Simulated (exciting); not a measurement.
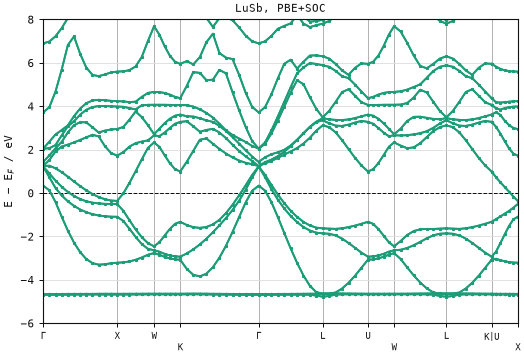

Band structure of rocksalt LuSb, space group Fm-3m, 2 atoms in the primitive cell (cubic a = 6.079 Å). Level of theory: PBE, all-electron LAPW+lo, shipped species files, valence relativity iora*, spin-orbit coupling, no magnetisation, 6×6×6 k mesh, Fermi-Dirac smearing of 0.05 eV; code exciting sodium. Energies are counted from the Fermi level.

A metal: 8 spinor bands cross the Fermi level along this path (the two partners of a degenerate pair count as two). Bands cross the Fermi level on Γ–X, X–W, K–Γ, Γ–L and U–X, and not on W–K, L–U, U–W, W–L and L–K. At X the nearest levels lie 0.37 eV below and 1.72 eV above the Fermi level.

The k mesh is thin for a metal, so its Fermi level is uncertain by some hundredths of an eV. Semilocal functionals put the filled 4f levels of Lu too high. The cell is a database's computed one. Bands are joined in order of energy, so crossings between the computed points show as kinks or gaps.

Timing: the PBE band structure with spin-orbit coupling behind this (2 atoms in its input) took 3.3 min on one thread of Arm Neoverse V2. Command: `OMP_NUM_THREADS=1 exciting_smp`. The host was shared with other jobs.
